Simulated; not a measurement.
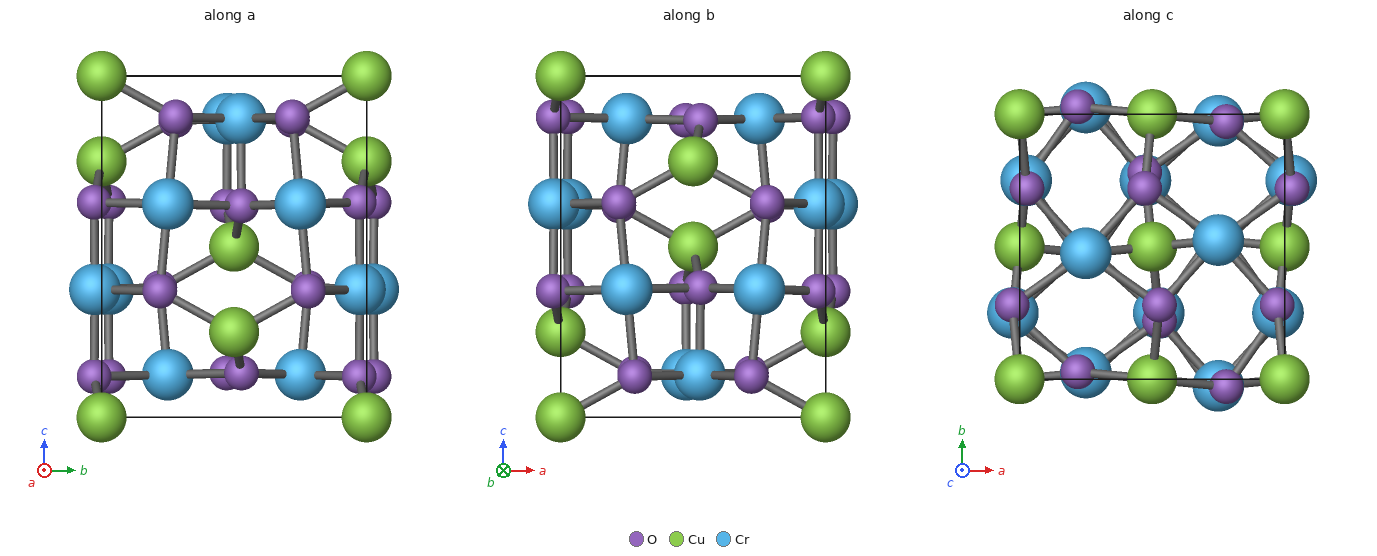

Crystal structure, ball-and-stick style, seen along the a axis, along the b axis and along the c axis. The lines enclose the conventional unit cell; boundary atoms appear with their images.

Edges and angles: a = 5.97 Å, b = 5.97 Å, c = 7.69 Å, α = 90.00°, β = 90.00°, γ = 90.00°.

The composition is Cr$_{2}$CuO$_{4}$.

Give the crystal system and centring.

Body-centred tetragonal.

Which atoms are bonded to Cu?

Each Cu has four O in a distorted tetrahedral arrangement at about 1.9 Å. Some metal-metal contacts may not be counted.

Is the bonded network molecular, chain-like, layered or three-dimensional?

The bonds build a three-dimensional framework.

This is a structure as deposited in the Crystallography Open Database, scaled to 96.7 % of the listed volume, not relaxed. A calculation with the program used it as input.

At this level of theory the cell isn't at rest (compressed, at 15 GPa and force components up to 0.9 eV/Å), so its distances can differ from those at equilibrium, the more so the softer the solid.

Run time: the run behind this (14 atoms in its input) needed 1.8 min of wall time on 2 threads (processor not recorded). The program was a development build.
